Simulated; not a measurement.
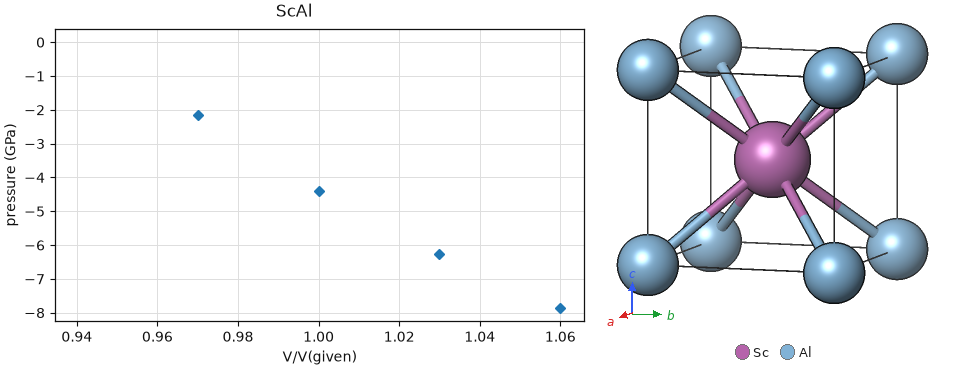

Plotted: pressure against V/V(given) for ScAl, space group Pm-3m (No. 221). The conventional cell is drawn beside the plot.

Starting cell:
```cif
data_structure
_symmetry_space_group_name_H-M 'P 1'
_symmetry_Int_Tables_number 1
_cell_length_a 3.3703
_cell_length_b 3.3703
_cell_length_c 3.3703
_cell_angle_alpha 90.000
_cell_angle_beta 90.000
_cell_angle_gamma 90.000
_cell_volume 38.28
loop_
_atom_site_label
_atom_site_type_symbol
_atom_site_fract_x
_atom_site_fract_y
_atom_site_fract_z
_atom_site_occupancy
Sc1 Sc 0.50000 0.50000 0.50000 1
Al1 Al 0.00000 0.00000 0.00000 1
```

Computed with an electronic-structure code: periodic Kohn-Sham DFT of a crystal at fixed atoms, scaled to the stated factor times the given cell; pressure positive in compression. Level: LDA.

- method: frozen-core PAW
- relativity: scalar
- k mesh: 10×10×10
- occupations: Fermi–Dirac
- smearing width: 0.05 eV
- wave cutoff: 420 eV
- PAW set: soft_2

V(given) is 19.14 Å³/atom.

The point at V/V(given) 0.941 is left out of the plot. What does the calculation give there?

| V/V(given) | pressure (GPa) |
| --- | --- |
| 0.941 | 0.441 |

Caveats: PAW files made with PBE.

Cost: 5 timed runs behind this (inputs of 2 atoms) took 2.7 to 12 s of wall time each (median 3.1 s), on one thread (processor not recorded). The program was a development build.
